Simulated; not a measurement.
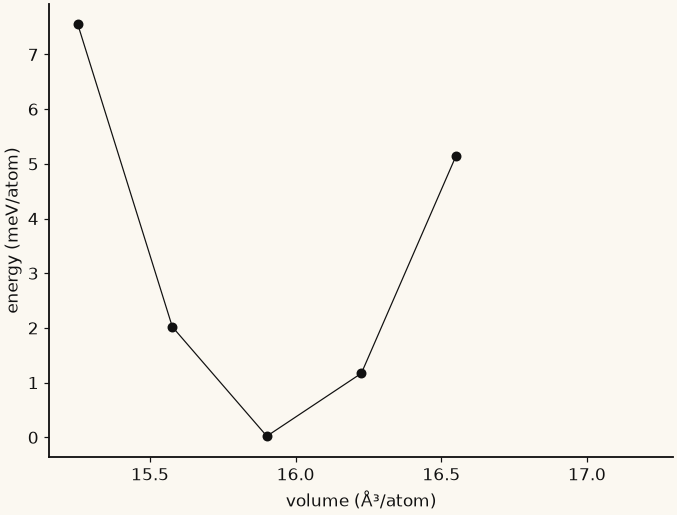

Plotted: energy against volume for EuF₂, space group Fm-3m (No. 225).

Structure:
```cif
data_structure
_symmetry_space_group_name_H-M 'P 1'
_symmetry_Int_Tables_number 1
_cell_length_a 4.0984
_cell_length_b 4.0984
_cell_length_c 4.0984
_cell_angle_alpha 60.000
_cell_angle_beta 60.000
_cell_angle_gamma 60.000
_cell_volume 48.68
loop_
_atom_site_label
_atom_site_type_symbol
_atom_site_fract_x
_atom_site_fract_y
_atom_site_fract_z
_atom_site_occupancy
Eu1 Eu 0.00000 0.00000 0.00000 1
F1 F 0.75000 0.75000 0.75000 1
F2 F 0.25000 0.25000 0.25000 1
```

Method: plane-wave DFT, collinear spins; energies at scaled volumes of the given cell, shape and fractions fixed, counted from the fit's minimum, third-order Birch-Murnaghan fit. Level: PBEsol, collinear spin.

k mesh 8×8×8; occupations Fermi–Dirac; smearing width 0.05 eV; potentials built-in PAW; wave cutoff 420 eV; density cutoff 1680 eV.

The points at volume 16.87 Å³/atom and 17.20 Å³/atom are left out of the plot. What values does the calculation give there?

```json
{"volume (Å³/atom)": "16.87", "energy (meV/atom)": "11.67"}
{"volume (Å³/atom)": "17.20", "energy (meV/atom)": "20.42"}
```

Cost: the PBEsol equation of state behind this (3 atoms in its input) took 31 s of wall time on 2 threads of Arm Neoverse V1. The host was shared, so the time is rough. The program was a development build.
